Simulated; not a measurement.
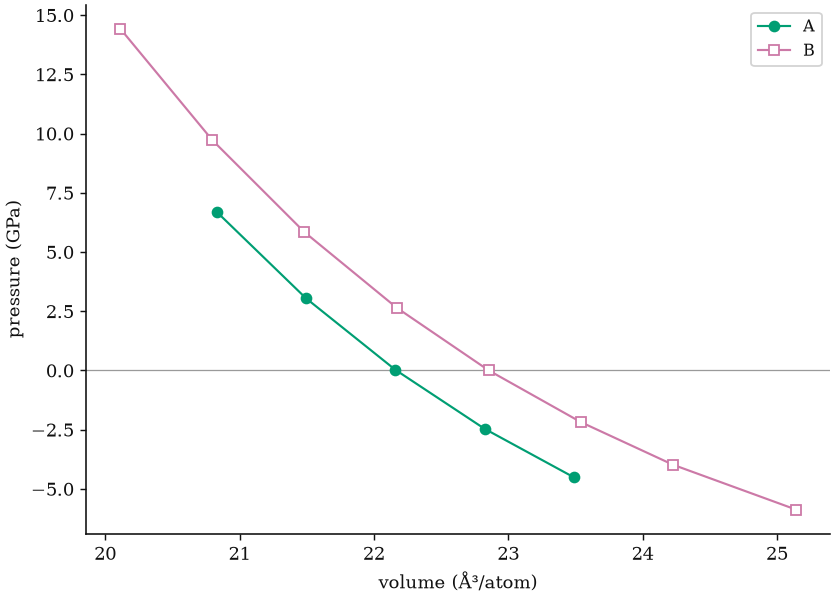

The figure shows the pressure against volume, with one curve for each functional, for RhPb₂ (space group I4/mcm). The labels are replaced by letters. In alphabetical order the cases are: PBE; r2SCAN.

How it was computed, with an electronic-structure code: third-order Birch-Murnaghan fit to density functional energies at scaled volumes of the given relaxed cell, shape and atoms relaxed at each volume (as far as symmetry leaves them free); energies count from the fitted minimum; plane waves with PAW datasets, Γ-centred k mesh. All runs: no spin polarisation.

```tsv
setting	value
k mesh	8×8×8
occupations	Gaussian
smearing width	0.1 eV
```

**Which letter stands for which functional?**

A: r2SCAN; B: PBE.

Cost: 13 of the runs behind this (inputs of 6 atoms) took 1.8 to 6 min of wall time each (median 2.1 min), on one thread of Arm Neoverse V1. The hosts were shared, so the times are rough. The program was a development build.
